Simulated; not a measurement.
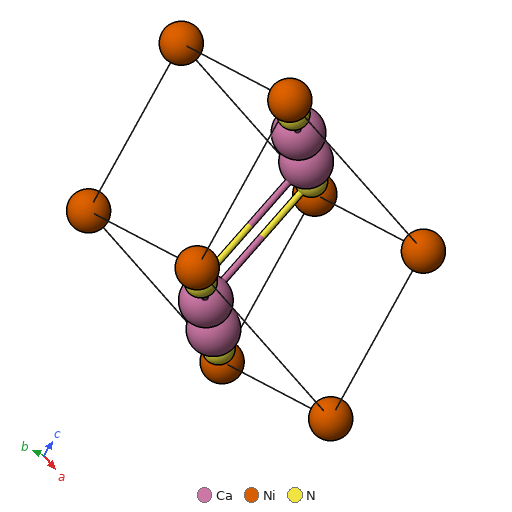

System: Ca₂NiN₂, space group I4/mmm (No. 139). The picture shows the cell.

Structure:
```xyz
5
Lattice="-1.7860 1.7860 6.0973 1.7860 -1.7860 6.0973 1.7860 1.7860 -6.0973" Properties=species:S:1:pos:R:3 pbc="T T T"
Ca    0.0000    0.0000    4.2292
Ca    0.0000    0.0000    7.9653
Ni    0.0000    0.0000    0.0000
N     0.0000    0.0000    1.7476
N     0.0000    0.0000   10.4469
```

Input of one of the runs behind the figure:
```
crystal:
  lattice:
    - [-1.78603, 1.78603, 6.09726]
    - [1.78603, -1.78603, 6.09726]
    - [1.78603, 1.78603, -6.09726]
  atoms:
    - { symbol: Ca, position: [0.34681, 0.34681, 0.0] }
    - { symbol: Ca, position: [0.65319, 0.65319, 0.0] }
    - { symbol: Ni, position: [0.0, 0.0, 0.0], spin: 2.0 }
    - { symbol: "N", position: [0.14331, 0.14331, 0.0] }
    - { symbol: "N", position: [0.85669, 0.85669, 0.0] }
basis:
  ecutwfc: 420
kpoints:
  mp_grid: { grid: [14, 14, 14] }
hamiltonian:
  xc: pbe
scf:
  occupations: { method: gaussian, width: 0.1 }
  lower_state_search: "off"
output:
  forces: true
  stress: true
  eigenvalues: true
  populations: true
  write_density: true
  write_potential: true
  elf: true
  volumetric_format: npy
magnetization:
  spin_polarized: true
relax:
  adjacent_minimum: "off"
  f_tol: 0.01
  max_steps: 60
  cell: { stress_tol: 0.05 }
```

Command:
```bash
dft run input.yaml --threads 1 --pin off --max-ram 2560MiB --backend cpu --events-out ev --progress --plain --runs-dir out
```

Method: several magnetic starts of one crystal ranked with cell and atoms relaxed in each order, signs over the magnetic atoms (u up, d down); plane-wave DFT of a periodic cell. Level: PBE.

cell charge 0 e; exact exchange fraction 0; potentials PAW default; wave cutoff 420 eV; k mesh 14x14x14; occupation rule Gaussian; occupation width 0.1 eV.

What does the calculation give for the energy above the lowest of each magnetic start? The cases: non-magnetic; ferromagnetic.

Among these starts the lowest is ferromagnetic; non-magnetic is 26.41 meV/atom higher.

| magnetic start | energy above the lowest (meV/atom) | largest site moment (μB) | final order |
| --- | --- | --- | --- |
| non-magnetic | 26.41 | 0.000 | non-magnetic |
| ferromagnetic | 0.00 | 0.968 | ferromagnetic |

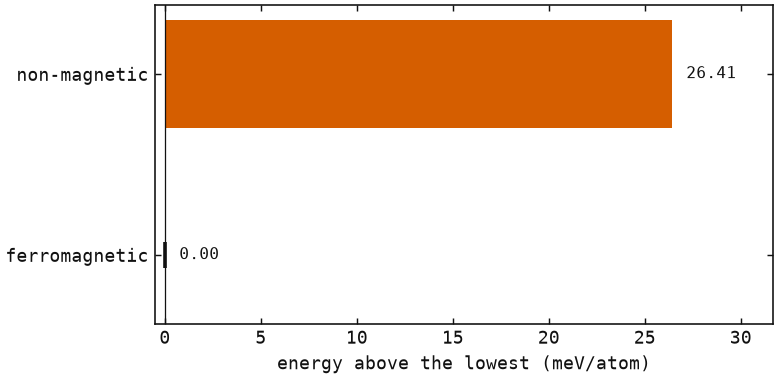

Time and hardware: of two timed runs behind this (PBE cell relaxation; inputs of 5 atoms), the shorter took 2.4 min of wall time and the longer 6 min, on one thread of Intel Xeon Platinum 8581C (Emerald Rapids). The hosts were shared with other jobs. The program was a development build.
